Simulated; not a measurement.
# NbN: geometry relaxation (part 1 of 2)

- system: NbN (slab, 8 atoms in the cell)
- method: DFT PBEsol, scalar-relativistic, plane waves, PAW, no spin polarisation

The structure derives from an entry of the Crystallography Open Database. The input holds or restrains some coordinates. It belongs to a series of runs on one base structure; here: clean slab, lower half held. Figures and captions count atoms from 1; the log counts them from 0 in places.

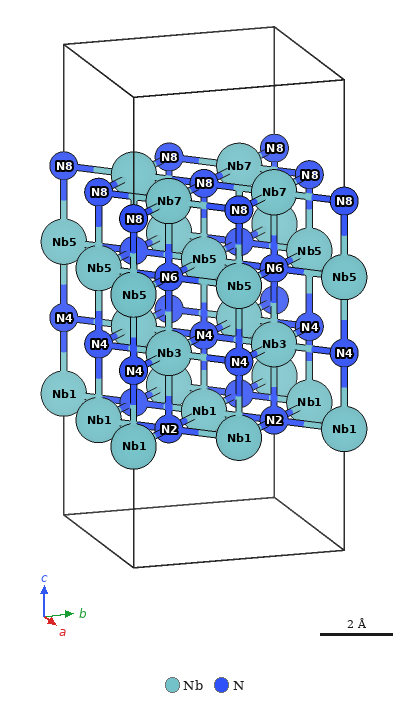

Figure 1. The starting structure (ball-and-stick view of the 2 × 2 repeat of the cell, with the vacuum cut short, seen slightly off an axis; atoms are numbered from 1 in the order of the input). An atom can appear more than once, as a periodic image. Near neighbours in the periodic cell (some may lie outside the picture): Nb has 5 N at 2.19 Å; N has 5 Nb at 2.19 Å; Nb has 6 N at 2.19 Å; N has 6 Nb at 2.19 Å.

Summary

- outcome: converged under the restraints of the input
- electrons treated: 72
- free energy: −19503.1944 eV
- work function, top face: 3.29 eV
- work function, bottom face: 3.48 eV
- Fermi energy: 5.526 eV
- gap on the k-point mesh: none (metallic)
- final volume: 226.15 Å³
- work function (upper face): 3.29 eV
- largest force (length of the vector) at the end, held atoms and coordinates included: 2.442 eV/Å
- hardware: 2 threads of Arm Neoverse N1, 24 GiB of memory available, shared host
- wall time: 74 s (CPU time 2.4 min)
- peak memory: 0.49 GiB

Warnings of the run: the exchange-correlation potential is rough where the density is thin.

Input
```yaml
crystal:
  lattice:
    - [3.0974787948, 0.0, 0.0]
    - [0.0, 3.0974787948, 0.0]
    - [0.0, 0.0, 23.5707447811]
  atoms:
    - { symbol: Nb, position: [0.0, 0.0, 0.3606165218] }
    - { symbol: "N", position: [0.5, 0.5, 0.3606165218] }
    - { symbol: Nb, position: [0.5, 0.5, 0.4535388406] }
    - { symbol: "N", position: [0.0, 0.0, 0.4535388406] }
    - { symbol: Nb, position: [0.0, 0.0, 0.5464611594] }
    - { symbol: "N", position: [0.5, 0.5, 0.5464611594] }
    - { symbol: Nb, position: [0.5, 0.5, 0.6393834782] }
    - { symbol: "N", position: [0.0, 0.0, 0.6393834782] }
basis:
  ecutwfc: 420
kpoints:
  mp_grid: { grid: [9, 9, 1] }
hamiltonian:
  xc: pbesol
scf:
  occupations: { method: gaussian, width: 0.1 }
output:
  forces: true
  eigenvalues: true
  write_density: true
  write_potential: true
  elf: true
  volumetric_format: npy
relax:
  adjacent_minimum: "off"
  f_tol: 0.03
  max_steps: 70
  constraints: [{ sites: [0, 1, 2, 3] }]
efield:
  axis: 3
  dipole_correction: true
  ramp_width: 0.04
```

Launched with:
```bash
dft run input.yaml --threads 2 --pin off --max-ram 5120MiB --backend cpu --events-out ev --progress --plain --runs-dir out
```

What the program printed
```
Engine: dft, aarch64-unknown-linux-gnu
Pseudopotentials: kind: paw
Pseudopotential: Nb, paw, valence charge 13, recommended cutoff 420 eV (normal), Nb.paw
Pseudopotential: N, paw, valence charge 5, recommended cutoff 420 eV (normal), N.paw
Functional definition: PBEsol
  exchange = pbesol_x
  correlation = pbesol_c
Crystal: 8 atoms, lattice volume = 226.147 Å³
Basis set: ecut = 420 eV, 4447 PW (Γ), exchange–correlation on 48×48×320 points (8 copies of the dense FFT grid, shifted against one another)
Bands: 44, of which v1, the nominal top of the filled ones, is band 36 counted from 1 (35 counted from 0)
Symmetry: 8 space group operations
k-points: 15 of 81
Non-local potential: Nb, projectors of the file, l = 0: 3, l = 1: 2, l = 2: 2, l = 3: 1
Non-local potential: N, projectors of the file, l = 0: 2, l = 1: 2, l = 2: 1
PAW form: soft (Blöchl's): semilocal exchange-correlation on the pseudo side does not see the compensation charge
PAW frozen core: Nb, regenerated for the run's functional, and the local potential with it (the file was generated under x = pbe(κ = 0.804, μ = 0.2195149727645171), c = pbe(β = 0.06672455060314922))
PAW frozen core: N, regenerated for the run's functional, and the local potential with it (the file was generated under x = pbe(κ = 0.804, μ = 0.2195149727645171), c = pbe(β = 0.06672455060314922))
PAW one-centre angular grid: Nb, 590 points (default); XC on 64 Gauss nodes
PAW one-centre angular grid: N, 110 points (default); XC on 64 Gauss nodes
Initial density: superposition of atomic densities (neutral atoms: chi_scale 0, normalization atom), corrected by the library's trained network
Initial wavefunctions: pseudopotential atomic-orbital guess
Functional: x = pbesol(κ = 0.804, μ = 0.12345679012345678), c = pbesol(β = 0.046)
SCF iter   1: F=—  HF=-19502.880298 eV  |F-HF|=—  |Δ(HF+E_count)|=         —  Δρ=8.70e-3  dr2=2.44e-1  ethr=1.77e-3  p=0.000 e·Å  D=2.27e-15 V/Å  ΔV_dip=-0.00 eV  dr2_dipole=5.79e-6  V_vac-E_F(+/−)=3.49/3.49 eV  ⟨swp⟩=7.5  Hψ=3280  notcnv=0
efield: sawtooth ramp at fractional position 0.9800 (placed from the atoms, in the widest stretch of the axis that holds none; the zero of the levels goes with the place), width 0.0400; the density the first Hamiltonian is built on has a dipole p = 0.000 e·Å; the dipole correction subtracts the counter field D = 2.27e-15 V/Å, which shifts the + side's vacuum level by -0.00 eV against the − side's; the planar-averaged density in the ramp window peaks in size at 1.9e-5 e/Å³
preconditioner: auto → LDOS  [metal: Δε(μ)=0.024 eV  Ē_g=8.237 eV  σ=0.100 eV  W_gap=0.14  n_scr=44 (ndim 8)  ℏωp=15.6 eV  f_vac=0.563  D(μ)=4.10/eV (n_scr^D=12)  β→1.0]
SCF iter   2: F=—  HF=-19502.859728 eV  |F-HF|=—  |Δ(HF+E_count)|=   2.06e-2  Δρ=6.44e-3  dr2=8.55e-2  ethr=3.39e-4  p=-0.000 e·Å  D=-1.58e-5 V/Å  ΔV_dip=0.00 eV  dr2_dipole=7.98e-6  V_vac-E_F(+/−)=3.45/3.45 eV  ⟨swp⟩=2.1  Hψ=1232  notcnv=0  defer=25
SCF iter   3: F=—  HF=-19502.841866 eV  |F-HF|=—  |Δ(HF+E_count)|=   1.79e-2  Δρ=8.08e-4  dr2=1.78e-3  ethr=1.19e-4  p=-0.000 e·Å  D=-4.53e-6 V/Å  ΔV_dip=0.00 eV  dr2_dipole=4.46e-7  V_vac-E_F(+/−)=3.43/3.43 eV  ⟨swp⟩=2.4  Hψ=1098  notcnv=0  defer=25
SCF iter   4: F=—  HF=-19502.841692 eV  |F-HF|=—  |Δ(HF+E_count)|=   1.74e-4  Δρ=1.95e-4  dr2=1.41e-4  ethr=2.47e-6  p=-0.000 e·Å  D=-8.81e-7 V/Å  ΔV_dip=0.00 eV  dr2_dipole=5.82e-10  V_vac-E_F(+/−)=3.40/3.40 eV  ⟨swp⟩=2.7  Hψ=1267  notcnv=0  defer=22
SCF iter   5: F=—  HF=-19502.841764 eV  |F-HF|=—  |Δ(HF+E_count)|=   7.18e-5  Δρ=8.48e-5  dr2=3.22e-5  ethr=1.96e-7  p=0.000 e·Å  D=6.81e-8 V/Å  ΔV_dip=-0.00 eV  dr2_dipole=2.95e-9  V_vac-E_F(+/−)=3.38/3.38 eV  ⟨swp⟩=2.7  Hψ=1031  notcnv=0  defer=22
SCF iter   6: F=-19502.841766 eV  HF=-19502.841771 eV  |F-HF|=4.51e-6  |Δ(HF+E_count)|=   6.95e-6  Δρ=3.22e-5  dr2=8.13e-6  ethr=3.12e-8  p=-0.000 e·Å  D=-9.25e-8 V/Å  ΔV_dip=0.00 eV  dr2_dipole=4.71e-11  V_vac-E_F(+/−)=3.37/3.37 eV  ⟨swp⟩=20.9  Hψ=8022  notcnv=0
SCF 1 converged in 6 iterations: F = -19502.841766 eV  dr2 = 8.13e-6
  greatest PAW one-centre occupation: 0.998 electrons in one spin orbital (limit 2), on the Nb atom at site 2 (counted from 0), in its partial waves of l = 0
relax step   1: F+E_penalty+E_count = -19502.84176609 eV  Δ(F+E_penalty+E_count) = +0.000e0 eV  max|allowed force component| = 2.534e0 eV/Å  Δτ_max = 0.0000 Å  (6 SCF iters, dr2 threshold 2.25e-5 eV, accepted)
Initial density: handed on by an earlier stage of this run
Initial wavefunctions: those handed on with the density
iter 1 solved again at ethr=2.07e-3 eV; its pass at ethr=3.10e-3 eV (dr2=1.49e0 eV) is discarded
SCF iter   1: F=—  HF=-19503.238258 eV  |F-HF|=—  |Δ(HF+E_count)|=         —  Δρ=1.05e-2  dr2=1.61e0  ethr=2.07e-3  p=-0.000 e·Å  D=-1.73e-7 V/Å  ΔV_dip=0.00 eV  dr2_dipole=4.71e-1  V_vac-E_F(+/−)=3.47/3.47 eV  ⟨swp⟩=1.5  Hψ=2517  notcnv=0  defer=25
efield: sawtooth ramp at fractional position 0.9800 (handed on by an earlier solve), width 0.0400; the density the first Hamiltonian is built on has a dipole p = -0.000 e·Å; the dipole correction subtracts the counter field D = -1.73e-7 V/Å, which shifts the + side's vacuum level by +0.00 eV against the − side's; the planar-averaged density in the ramp window peaks in size at 7.2e-7 e/Å³
preconditioner: auto → LDOS  [metal: Δε(μ)=0.013 eV  Ē_g=8.398 eV  σ=0.100 eV  W_gap=0.07  n_scr=44 (ndim 8)  ℏωp=15.6 eV  f_vac=0.564  D(μ)=4.69/eV (n_scr^D=14)  β→1.0]
SCF iter   2: F=—  HF=-19503.187117 eV  |F-HF|=—  |Δ(HF+E_count)|=   5.11e-2  Δρ=3.82e-3  dr2=3.79e-2  ethr=2.07e-3  p=0.002 e·Å  D=1.84e-3 V/Å  ΔV_dip=-0.04 eV  dr2_dipole=2.90e-3  V_vac-E_F(+/−)=3.39/3.44 eV  ⟨swp⟩=2.3  Hψ=841  notcnv=0  defer=26
SCF iter   3: F=—  HF=-19503.177927 eV  |F-HF|=—  |Δ(HF+E_count)|=   9.19e-3  Δρ=1.40e-3  dr2=4.29e-3  ethr=5.26e-5  p=0.009 e·Å  D=6.81e-3 V/Å  ΔV_dip=-0.16 eV  dr2_dipole=1.05e-5  V_vac-E_F(+/−)=3.29/3.45 eV  ⟨swp⟩=2.8  Hψ=1274  notcnv=0  defer=27
SCF iter   4: F=—  HF=-19503.177127 eV  |F-HF|=—  |Δ(HF+E_count)|=   8.00e-4  Δρ=1.68e-4  dr2=2.18e-4  ethr=5.96e-6  p=0.010 e·Å  D=7.67e-3 V/Å  ΔV_dip=-0.18 eV  dr2_dipole=1.39e-5  V_vac-E_F(+/−)=3.26/3.44 eV  ⟨swp⟩=2.3  Hψ=1000  notcnv=0  defer=27
SCF iter   5: F=-19503.177067 eV  HF=-19503.177149 eV  |F-HF|=8.25e-5  |Δ(HF+E_count)|=   2.23e-5  Δρ=8.13e-5  dr2=7.41e-5  ethr=1.39e-7  p=0.011 e·Å  D=9.11e-3 V/Å  ΔV_dip=-0.21 eV  dr2_dipole=2.40e-5  V_vac-E_F(+/−)=3.23/3.45 eV  ⟨swp⟩=21.6  Hψ=8169  notcnv=0
SCF 2 converged in 5 iterations: F = -19503.177067 eV  dr2 = 7.41e-5
relax step   2: F+E_penalty+E_count = -19503.17706684 eV  Δ(F+E_penalty+E_count) = -3.353e-1 eV  max|allowed force component| = 4.347e-1 eV/Å  Δτ_max = 0.1572 Å  (5 SCF iters, dr2 threshold 1.00e-4 eV, accepted)
SCF iter   1: F=—  HF=-19503.202064 eV  |F-HF|=—  |Δ(HF+E_count)|=         —  Δρ=3.42e-3  dr2=7.50e-2  ethr=2.78e-3  p=0.011 e·Å  D=9.11e-3 V/Å  ΔV_dip=-0.21 eV  dr2_dipole=1.32e-3  V_vac-E_F(+/−)=3.21/3.43 eV  ⟨swp⟩=3.0  Hψ=1143  notcnv=0  defer=26
efield: sawtooth ramp at fractional position 0.9800 (handed on by an earlier solve), width 0.0400; the density the first Hamiltonian is built on has a dipole p = 0.011 e·Å; the dipole correction subtracts the counter field D = 9.11e-3 V/Å, which shifts the + side's vacuum level by -0.21 eV against the − side's; the planar-averaged density in the ramp window peaks in size at 7.0e-7 e/Å³
preconditioner: auto → LDOS  [metal: Δε(μ)=0.064 eV  Ē_g=8.348 eV  σ=0.100 eV  W_gap=0.34  n_scr=44 (ndim 8)  ℏωp=15.6 eV  f_vac=0.563  D(μ)=5.00/eV (n_scr^D=14)  β→1.0]
SCF iter   2: F=—  HF=-19503.195112 eV  |F-HF|=—  |Δ(HF+E_count)|=   6.95e-3  Δρ=1.61e-3  dr2=9.06e-3  ethr=1.04e-4  p=0.010 e·Å  D=8.36e-3 V/Å  ΔV_dip=-0.20 eV  dr2_dipole=7.53e-4  V_vac-E_F(+/−)=3.26/3.45 eV  ⟨swp⟩=2.3  Hψ=1080  notcnv=0  defer=29
SCF iter   3: F=—  HF=-19503.193622 eV  |F-HF|=—  |Δ(HF+E_count)|=   1.49e-3  Δρ=4.04e-4  dr2=1.32e-3  ethr=1.26e-5  p=0.011 e·Å  D=9.13e-3 V/Å  ΔV_dip=-0.22 eV  dr2_dipole=1.91e-6  V_vac-E_F(+/−)=3.24/3.46 eV  ⟨swp⟩=2.8  Hψ=1077  notcnv=0  defer=29
SCF iter   4: F=—  HF=-19503.193486 eV  |F-HF|=—  |Δ(HF+E_count)|=   1.36e-4  Δρ=1.09e-4  dr2=8.50e-5  ethr=1.84e-6  p=0.011 e·Å  D=9.00e-3 V/Å  ΔV_dip=-0.21 eV  dr2_dipole=5.28e-7  V_vac-E_F(+/−)=3.25/3.46 eV  ⟨swp⟩=2.4  Hψ=964  notcnv=0  defer=29
SCF iter   5: F=-19503.193476 eV  HF=-19503.193480 eV  |F-HF|=3.94e-6  |Δ(HF+E_count)|=   6.30e-6  Δρ=2.55e-5  dr2=5.48e-6  ethr=1.64e-8  p=0.011 e·Å  D=9.10e-3 V/Å  ΔV_dip=-0.21 eV  dr2_dipole=3.23e-7  V_vac-E_F(+/−)=3.25/3.47 eV  ⟨swp⟩=22.3  Hψ=8299  notcnv=0
SCF 3 converged in 5 iterations: F = -19503.193476 eV  dr2 = 5.48e-6
relax step   3: F+E_penalty+E_count = -19503.19347603 eV  Δ(F+E_penalty+E_count) = -1.641e-2 eV  max|allowed force component| = 9.932e-2 eV/Å  Δτ_max = 0.0507 Å  (5 SCF iters, dr2 threshold 1.18e-5 eV, accepted)
SCF iter   1: F=—  HF=-19503.194867 eV  |F-HF|=—  |Δ(HF+E_count)|=         —  Δρ=7.82e-4  dr2=3.69e-3  ethr=4.41e-5  p=0.011 e·Å  D=9.10e-3 V/Å  ΔV_dip=-0.21 eV  dr2_dipole=6.82e-5  V_vac-E_F(+/−)=3.25/3.47 eV  ⟨swp⟩=2.0  Hψ=1183  notcnv=0
efield: sawtooth ramp at fractional position 0.9800 (handed on by an earlier solve), width 0.0400; the density the first Hamiltonian is built on has a dipole p = 0.011 e·Å; the dipole correction subtracts the counter field D = 9.10e-3 V/Å, which shifts the + side's vacuum level by -0.21 eV against the − side's; the planar-averaged density in the ramp window peaks in size at 5.5e-7 e/Å³
preconditioner: auto → LDOS  [metal: Δε(μ)=0.066 eV  Ē_g=8.352 eV  σ=0.100 eV  W_gap=0.36  n_scr=44 (ndim 8)  ℏωp=15.6 eV  f_vac=0.562  D(μ)=5.12/eV (n_scr^D=14)  β→1.0]
SCF iter   2: F=—  HF=-19503.194362 eV  |F-HF|=—  |Δ(HF+E_count)|=   5.05e-4  Δρ=4.46e-4  dr2=5.90e-4  ethr=5.13e-6  p=0.010 e·Å  D=7.99e-3 V/Å  ΔV_dip=-0.19 eV  dr2_dipole=4.15e-6  V_vac-E_F(+/−)=3.28/3.47 eV  ⟨swp⟩=2.5  Hψ=1054  notcnv=0  defer=2
SCF iter   3: F=—  HF=-19503.194294 eV  |F-HF|=—  |Δ(HF+E_count)|=   6.72e-5  Δρ=1.26e-4  dr2=9.93e-5  ethr=8.19e-7  p=0.010 e·Å  D=8.07e-3 V/Å  ΔV_dip=-0.19 eV  dr2_dipole=5.03e-7  V_vac-E_F(+/−)=3.28/3.47 eV  ⟨swp⟩=2.9  Hψ=1237  notcnv=0  defer=2
SCF iter   4: F=—  HF=-19503.194349 eV  |F-HF|=—  |Δ(HF+E_count)|=   5.47e-5  Δρ=3.98e-5  dr2=8.39e-6  ethr=1.38e-7  p=0.010 e·Å  D=7.85e-3 V/Å  ΔV_dip=-0.19 eV  dr2_dipole=1.80e-7  V_vac-E_F(+/−)=3.29/3.47 eV  ⟨swp⟩=2.4  Hψ=1064  notcnv=0  defer=2
SCF iter   5: F=—  HF=-19503.194349 eV  |F-HF|=—  |Δ(HF+E_count)|=   5.05e-7  Δρ=1.16e-5  dr2=1.22e-6  ethr=1.17e-8  p=0.010 e·Å  D=7.69e-3 V/Å  ΔV_dip=-0.18 eV  dr2_dipole=1.45e-8  V_vac-E_F(+/−)=3.29/3.47 eV  ⟨swp⟩=2.1  Hψ=929  notcnv=0  defer=2
SCF iter   6: F=—  HF=-19503.194349 eV  |F-HF|=—  |Δ(HF+E_count)|=   7.85e-8  Δρ=3.73e-6  dr2=1.21e-7  ethr=1.69e-9  p=0.009 e·Å  D=7.60e-3 V/Å  ΔV_dip=-0.18 eV  dr2_dipole=1.19e-8  V_vac-E_F(+/−)=3.30/3.47 eV  ⟨swp⟩=3.1  Hψ=1143  notcnv=0  defer=2
SCF iter   7: F=-19503.194349 eV  HF=-19503.194349 eV  |F-HF|=1.57e-8  |Δ(HF+E_count)|=   1.01e-8  Δρ=1.41e-6  dr2=2.58e-8  ethr=1.39e-10  p=0.009 e·Å  D=7.57e-3 V/Å  ΔV_dip=-0.18 eV  dr2_dipole=4.80e-9  V_vac-E_F(+/−)=3.30/3.47 eV  ⟨swp⟩=17.7  Hψ=5963  notcnv=0
SCF 4 converged in 7 iterations: F = -19503.194349 eV  dr2 = 2.58e-8
relax step   4: F+E_penalty+E_count = -19503.19434878 eV  Δ(F+E_penalty+E_count) = -8.727e-4 eV  max|allowed force component| = 3.933e-2 eV/Å  Δτ_max = 0.0108 Å  (7 SCF iters, accepted)
SCF iter   1: F=—  HF=-19503.194392 eV  |F-HF|=—  |Δ(HF+E_count)|=         —  Δρ=2.48e-4  dr2=8.20e-4  ethr=5.03e-6  p=0.009 e·Å  D=7.57e-3 V/Å  ΔV_dip=-0.18 eV  dr2_dipole=1.71e-4  V_vac-E_F(+/−)=3.30/3.47 eV  ⟨swp⟩=2.0  Hψ=1151  notcnv=0
efield: sawtooth ramp at fractional position 0.9800 (handed on by an earlier solve), width 0.0400; the density the first Hamiltonian is built on has a dipole p = 0.009 e·Å; the dipole correction subtracts the counter field D = 7.57e-3 V/Å, which shifts the + side's vacuum level by -0.18 eV against the − side's; the planar-averaged density in the ramp window peaks in size at 5.1e-7 e/Å³
preconditioner: auto → LDOS  [metal: Δε(μ)=0.073 eV  Ē_g=8.352 eV  σ=0.100 eV  W_gap=0.39  n_scr=44 (ndim 8)  ℏωp=15.6 eV  f_vac=0.562  D(μ)=5.08/eV (n_scr^D=14)  β→1.0]
SCF iter   2: F=—  HF=-19503.194356 eV  |F-HF|=—  |Δ(HF+E_count)|=   3.55e-5  Δρ=1.15e-4  dr2=4.11e-5  ethr=1.14e-6  p=0.009 e·Å  D=7.57e-3 V/Å  ΔV_dip=-0.18 eV  dr2_dipole=1.66e-6  V_vac-E_F(+/−)=3.30/3.47 eV  ⟨swp⟩=2.0  Hψ=953  notcnv=0
SCF iter   3: F=—  HF=-19503.194425 eV  |F-HF|=—  |Δ(HF+E_count)|=   6.91e-5  Δρ=5.93e-5  dr2=1.70e-5  ethr=5.70e-8  p=0.010 e·Å  D=7.60e-3 V/Å  ΔV_dip=-0.18 eV  dr2_dipole=9.06e-9  V_vac-E_F(+/−)=3.30/3.48 eV  ⟨swp⟩=3.0  Hψ=1417  notcnv=0
SCF iter   4: F=—  HF=-19503.194422 eV  |F-HF|=—  |Δ(HF+E_count)|=   3.12e-6  Δρ=1.91e-5  dr2=2.03e-6  ethr=2.36e-8  p=0.010 e·Å  D=7.62e-3 V/Å  ΔV_dip=-0.18 eV  dr2_dipole=4.80e-8  V_vac-E_F(+/−)=3.30/3.48 eV  ⟨swp⟩=2.0  Hψ=958  notcnv=0
SCF iter   5: F=—  HF=-19503.194422 eV  |F-HF|=—  |Δ(HF+E_count)|=   1.54e-7  Δρ=3.99e-6  dr2=1.26e-7  ethr=2.82e-9  p=0.010 e·Å  D=7.64e-3 V/Å  ΔV_dip=-0.18 eV  dr2_dipole=1.06e-9  V_vac-E_F(+/−)=3.30/3.48 eV  ⟨swp⟩=2.0  Hψ=988  notcnv=0
SCF iter   6: F=-19503.194422 eV  HF=-19503.194422 eV  |F-HF|=2.55e-9  |Δ(HF+E_count)|=   4.44e-8  Δρ=8.11e-7  dr2=4.29e-9  ethr=1.39e-10  p=0.010 e·Å  D=7.65e-3 V/Å  ΔV_dip=-0.18 eV  dr2_dipole=8.82e-10  V_vac-E_F(+/−)=3.30/3.48 eV  ⟨swp⟩=15.3  Hψ=5786  notcnv=0
SCF 5 converged in 6 iterations: F = -19503.194422 eV  dr2 = 4.29e-9
relax step   5: F+E_penalty+E_count = -19503.19442208 eV  Δ(F+E_penalty+E_count) = -7.330e-5 eV  max|allowed force component| = 3.534e-3 eV/Å  Δτ_max = 0.0031 Å  (6 SCF iters, accepted)
```

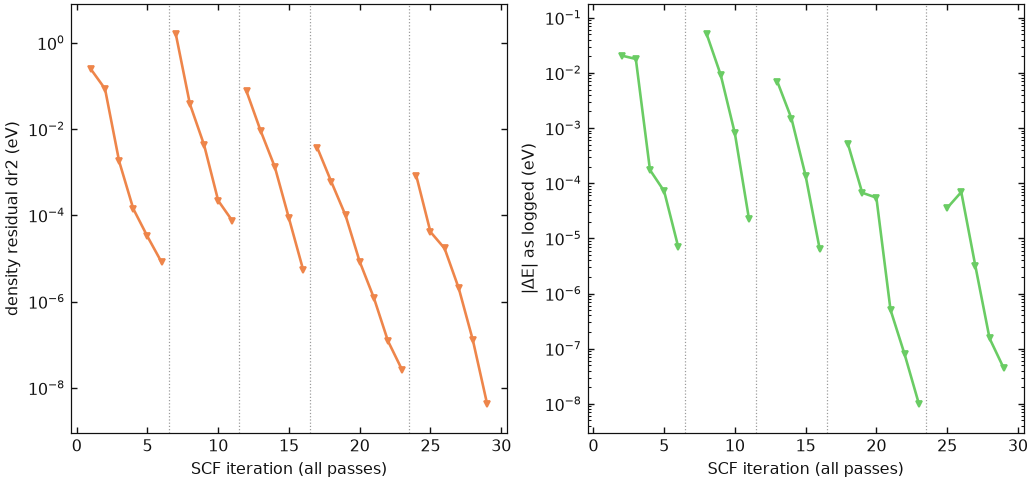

Figure 2. Convergence of the self-consistent field: density residual dr2 and size of the energy change against the SCF iteration. The dotted lines part the SCF passes of the relaxation: geometry steps, rejected trials and re-solves on a re-selected basis. The 5 passes take 5 to 7 iterations each, 29 in all.
